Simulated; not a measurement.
System: interstitial (added H) in AlGaP₂.

The given structure:
```
CELL_PARAMETERS angstrom
3.89610 0.00000 0.00000
0.00000 3.89610 0.00000
0.00000 0.00000 5.50200
ATOMIC_POSITIONS crystal
Al 0.50000 0.50000 0.50000
Ga 0.00000 0.00000 0.00000
P 0.00000 0.50000 0.25120
P 0.50000 0.00000 0.74880
```

How it was computed, with an electronic-structure code: charge states of a point defect in a periodic supercell, each relaxed, energies over the elements' standard states with the Fermi level at the host's valence band top, point-charge and potential alignment terms added, no band filling term, levels over that top; plane waves with PAW datasets; energies extrapolated to zero smearing. Level: PBE, allowed.

| setting | value |
| --- | --- |
| host atoms in supercell | 32 |
| wave cutoff | 420 eV |
| k mesh | 2×2×2 |
| occupations | Gaussian |
| smearing width | 0.01 eV |
| k shift | (0.5, 0.5, 0.5) (mesh steps) |
| start displacement | 0.06 Å |
| defect kind | interstitial |
| added element | H |
| defect place | (0, 0.5, 0.75) (fraction of the host cell vector) |
| host gap | 1.632 eV |
| static dielectric xx yy zz | (11.58, 11.58, 11.63) |

Predict the formation energy of each charge state against the Fermi level.

The stable charge changes at 0.79 eV (+1/−1) above the valence band top. Of the charges run, the lowest is +1 at the valence band top, −1 at mid-gap and −1 at the conduction band bottom, 1.63 eV higher. Charge 0 is never the lowest although its neighbours on both sides are, a negative-U behaviour. With the Fermi level at mid-gap the formation energy is 1.4 eV against the elements' standard states.

| charge | formation energy with the Fermi level at the valence band top (eV) |
| --- | --- |
| +1 | 0.67 |
| 0 | 1.95 |
| −1 | 2.24 |

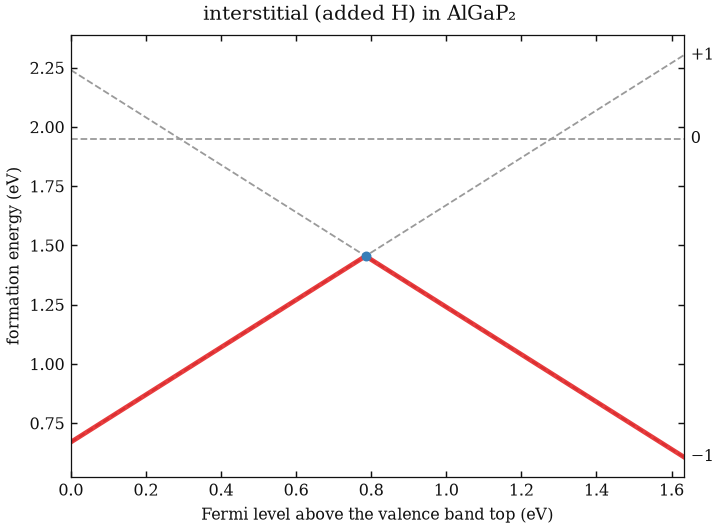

The thick line follows the lowest charge state; the axis spans the host's computed gap.

Limits of the calculation: a crossing between the sampled k points may be missed; charged cell in a neutralising background; coarse k mesh; random start near the defect, other minima possible; small supercell.

Wall times: PBE single point (32 atoms), 7.1 s; PBE relaxation (3 runs, 33 atoms), 1.8 to 4.9 min each. They ran on 4 threads of Arm Neoverse V2. Launch command of the longest: `dft run input.yaml --threads 4 --pin off --max-ram 10240MiB --backend cpu --events-out ev --progress --plain --runs-dir out`. Each time covers all that its run computed. The machines were shared with other jobs. The program was a development build.
